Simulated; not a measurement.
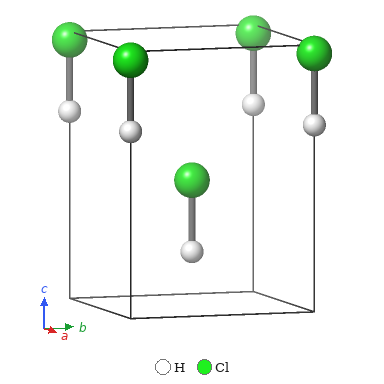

System: HCl, space group I4mm (No. 107). The picture shows the conventional cell.

Starting cell:
```xyz
2
Lattice="-1.7562 1.7562 2.4370 1.7562 -1.7562 2.4370 1.7562 1.7562 -2.4370" Properties=species:S:1:pos:R:3 pbc="T T T"
H     0.0000    0.0000    3.4129
Cl    0.0000    0.0000    4.7168
```

Computed with an electronic-structure code: infrared-active and silent optical phonons at the zone centre of an insulator with atoms at rest in the given cell, intensity summed over the level, zero macroscopic field, imaginary frequencies are negative; PAW. Level: PBEsol, no spin polarisation.

| setting | value |
| --- | --- |
| wave cutoff | 420 eV |
| k mesh | 8×8×8 |
| occupations | fixed |
| pressure | 3 GPa |

Predict the infrared spectrum of the zone-centre phonons.

The strongest infrared line is at 2718.1 cm⁻¹, followed by 173.8 (92 % of it).

| frequency (cm⁻¹) | degeneracy | infrared ((D/Å)²/amu) |
| --- | --- | --- |
| 173.8 | 2 | 7.42 |
| 2718.1 | 1 | 8.05 |

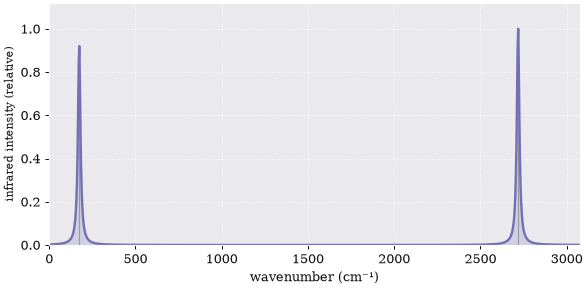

Lines are broadened by Lorentzians of 18 cm⁻¹ full width; the spectrum is scaled to its strongest line. These are zero-field (TO) frequencies; inactive modes don't show.

The PBEsol phonon run behind this took 24 s of wall time on one thread (processor not recorded). The program was a development build.
